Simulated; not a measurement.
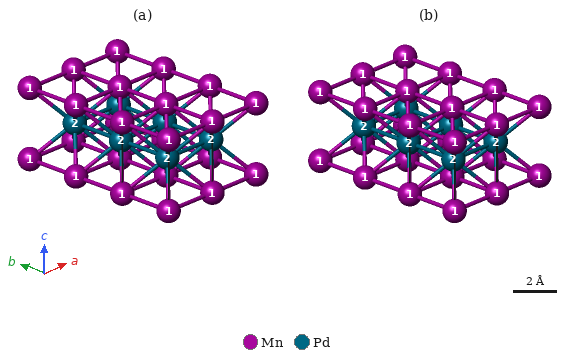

The structure of crystalline MnPd (a generated structure, set up in P4/mmm) (coarse preliminary run) before (left) and after (right) a relaxation, at one scale.

Style: ball-and-stick. Shown: the cell of the calculation, repeated 2 × 3 × 1 with one cell outlined, from a free direction.

Case: Cd → Mn on all its sites, cell and atoms relaxed.

All numbers below come from DFT PBE, scalar-relativistic, plane waves, PAW.

Input file:
```yaml
crystal:
  lattice:
    - [3.0257462118, 0.0, 0.0]
    - [0.0, 3.0257462118, 0.0]
    - [0.0, 0.0, 3.6779182807]
  atoms:
    - { symbol: Mn, position: [0.0, 0.0, 0.0], spin: 4.5 }
    - { symbol: Pd, position: [0.5, 0.5, 0.5], spin: 0.34 }
basis:
  ecutwfc: 420
kpoints:
  mp_grid: { grid: [6, 6, 6] }
hamiltonian:
  xc: pbe
scf:
  occupations: { method: gaussian, width: 0.1 }
output:
  forces: true
  stress: true
  eigenvalues: true
  populations: true
magnetization:
  spin_polarized: true
relax:
  adjacent_minimum: "off"
  f_tol: 0.05
  max_steps: 60
  cell: { stress_tol: 0.5 }
```

> Summarise the run.

The energy falls by 60.5 meV per atom in 3 accepted moves (4 points after the start). All forces vanish by symmetry, so only the cell relaxes. The pressure goes from −10.73 to −0.03 GPa. At 1 point the geometry stayed and the basis and grid were re-selected for the new cell (energy shift of 0.8 meV per atom at most each time). No atom moves by more than 0.005 Å relative to the cell. The drawn cell changes as follows: a = b 3.026 → 2.926 Å (−3.3 %), c 3.678 → 3.550 Å (−3.5 %); the volume changes by −9.8 %. Near-neighbour distances that change, for instance: Mn1–Mn1 3.026 → 2.926 Å, Pd2–Pd2 3.026 → 2.926 Å, Mn1–Pd2 2.821 → 2.726 Å. The space group stays P4/mmm (No. 123). The run took about 12 core-seconds on a shared host.
